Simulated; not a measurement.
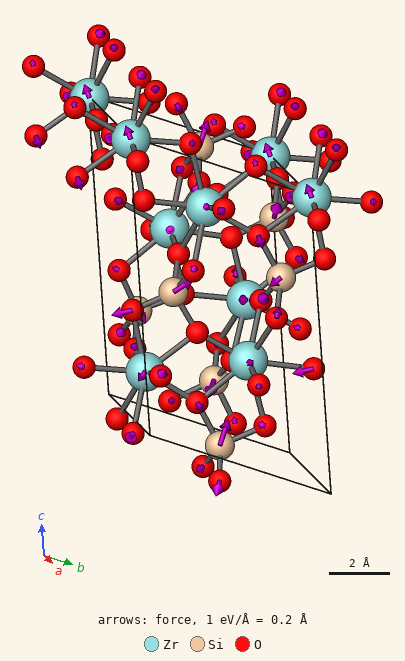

Starting geometry of a crystal of ZrSiO$_{4}$ (set up in P1) with the computed forces as purple arrows. The picture is a ball-and-stick view of the cell of the calculation, seen slightly off an axis.

Level of theory: DFT PBE, scalar-relativistic, plane waves, PAW. Settings: plane-wave cutoff 420 eV; k-point mesh 2 × 2 × 2; occupations gaussian; smearing width 0.02 eV; no spin polarisation; atoms relaxed in a fixed cell; force threshold 0.03 eV/Å; at most 25 steps.

### What follows when this structure is relaxed?

It isn't relaxed: the largest force vector, on a Si atom, is 5.00 eV/Å. The final displacements follow the starting forces only in part (cosine between the two patterns 0.71). After 3 accepted moves (4 points after the start) the energy has fallen by 60.2 meV per atom. Largest force component: 4.5 eV/Å at the start, 0.0017 eV/Å at the end. 1 step only repeated the SCF at the same geometry. The largest move is that of an O atom, 0.12 Å roughly along [1 −3 −1]. Largest moves by element: O 0.12 Å, Zr 0.09 Å, Si 0.09 Å. The cell stays as it was. Among the contacts that change: O–Si 1.790 → 1.638 Å, O–Zr 2.009 → 2.152 Å, O–Zr 2.283 → 2.152 Å, O–Si 1.534 → 1.638 Å. Bond angles that change, for instance: O–Si–O 124.2° → 116.0°, Zr–O–Si 142.9° → 149.8°, O–Si–O 121.7° → 116.0°. The space group (tolerance 0.01 Å) goes from P1 (No. 1) to I4_1/amd (No. 141).

Run time: the PBE relaxation behind this (36 atoms in its input) took 25 s of wall time on 8 threads of Arm Neoverse V1, with a peak memory of 2.4 GiB. The command was `dft run input.yaml --threads 8 --pin off --max-ram 16384MiB --backend cpu --events-out ev --progress --plain --runs-dir out`. The host was shared with other jobs. The program was a development build.
